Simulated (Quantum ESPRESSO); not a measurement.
**Energy of Sr along an even scaling of the cell**

System: Sr (Fm-3m, 1 atom in the cell).
Method: Kohn-Sham DFT of a periodic cell, rev-vdW-DF2, PseudoDojo 0.4.1 SR PBE standard, no spin polarisation (Quantum ESPRESSO 7.5).

The 7 runs differ only in the geometry, by an even scaling of the cell at fixed fractional positions. The structure derives from an entry of the Crystallography Open Database.

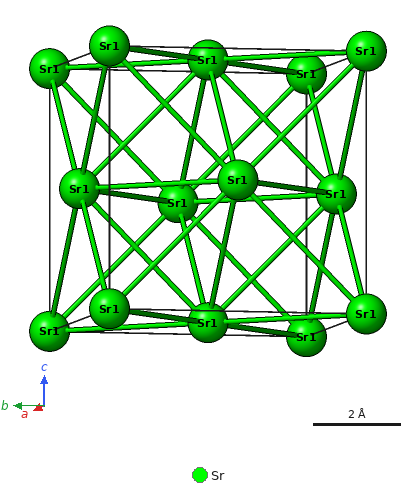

Figure 1. The structure of run 4 (ball-and-stick view of the cell 4 times as large as that of the calculation, set on its symmetry axes, seen at an oblique angle; atoms are numbered from 1 in the order of the input).

## Input of run 4
```
&CONTROL
  calculation = 'scf'
  prefix = 'pwscf'
  outdir = './tmp'
  pseudo_dir = './pseudo'
  tprnfor = .true.
  tstress = .true.
  disk_io = 'nowf'
/
&SYSTEM
  ibrav = 0
  nat = 1
  ntyp = 1
  ecutwfc = 68
  nbnd = 10
  input_dft = 'vdw-df2-b86r'
  occupations = 'smearing'
  smearing = 'fd'
  degauss = 0.00367493
/
&ELECTRONS
  conv_thr = 2d-10
  electron_maxstep = 120
  mixing_beta = 0.5
/
ATOMIC_SPECIES
Sr    87.6200 Sr.upf
CELL_PARAMETERS angstrom
   0.0000000000    3.0423500000    3.0423500000
   3.0423500000    0.0000000000    3.0423500000
   3.0423500000    3.0423500000    0.0000000000
ATOMIC_POSITIONS crystal
Sr     0.0000000000    0.0000000000    0.0000000000
K_POINTS automatic
8 8 8 0 0 0
```

Command:
```bash
OMP_NUM_THREADS=1 pw.x -in pw.in > pw.out
```

Run 6 differs from it as follows:
```diff
-   0.0000000000    3.0423500000    3.0423500000
-   3.0423500000    0.0000000000    3.0423500000
-   3.0423500000    3.0423500000    0.0000000000
+   0.0000000000    3.0823855122    3.0823855122
+   3.0823855122    0.0000000000    3.0823855122
+   3.0823855122    3.0823855122    0.0000000000
```

## Results, with one run withheld

```csv
run,volume per atom (Å³),"free energy per atom, from the lowest run given (meV)",pressure (GPa)
1,52.940,0.00,−0.15
2,54.067,1.84,−0.38
3,55.193,5.20,−0.58
4,56.319,9.94,−0.77
5,57.446,15.94,−0.94
6,58.572,?,?
7,59.698,31.29,−1.24
```

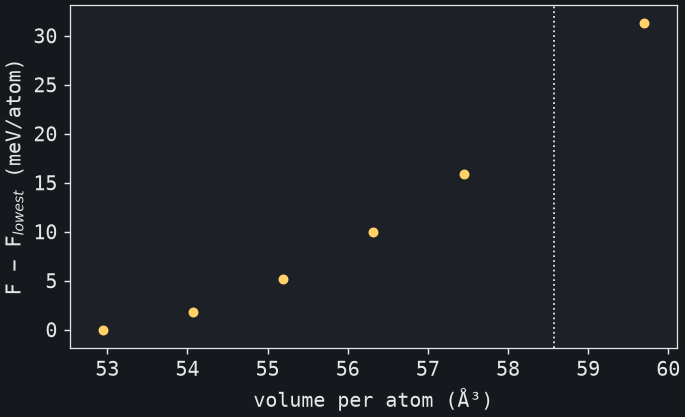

Figure 2. Free energy per atom of the runs given; the dotted line marks run 6.

What should run 6 give?

A cubic polynomial in V^(−2/3) (the Birch–Murnaghan form), fitted to the 6 runs given, misses them by under 0.01 meV per atom. With x = V^(−2/3) − 0.06842 Å⁻², it reads F = 7.9165 − 5312.7 x + 8.6981e+05 x² − 4.1426e+06 x³ (meV per atom). At run 6 it gives 23.09 meV per atom, and the run itself gives 23.09. The slope of the fit gives a pressure −dF/dV of −1.09 GPa there, and the run prints −1.10 GPa. The fit has no minimum inside this range.

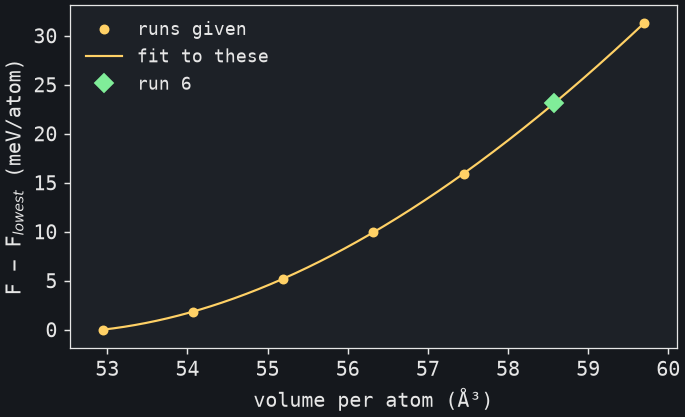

Figure 3. The fit and the withheld run.

## Some lines of the output (run 6)
```
[...]
     unit-cell volume          =     395.2642 (a.u.)^3
     number of k points=    29  Fermi-Dirac smearing, width (Ry)=  0.0037
     total energy              =     -68.50403957 Ry
     total energy              =     -68.50425754 Ry
     total energy              =     -68.50429145 Ry
     total energy              =     -68.50429441 Ry
     total energy              =     -68.50429454 Ry
     total energy              =     -68.50429455 Ry
     the Fermi energy is     4.6360 ev
!    total energy              =     -68.50429455 Ry
     The total energy is F=E-TS. E is the sum of the following terms:
     Computing stress (Cartesian axis) and pressure
          total   stress  (Ry/bohr**3)                   (kbar)     P=      -10.98
```

Notes: Also noted for this run: potentials made for another functional. Points of doubt noted for this run: potentials made for another functional.

Time and hardware: 7 timed runs behind this (rev-vdW-DF2 single point) needed 86 to 89 s of wall time each (median 87 s), on one thread of Intel Xeon Platinum 8488C (Sapphire Rapids). The hosts were shared with other jobs.
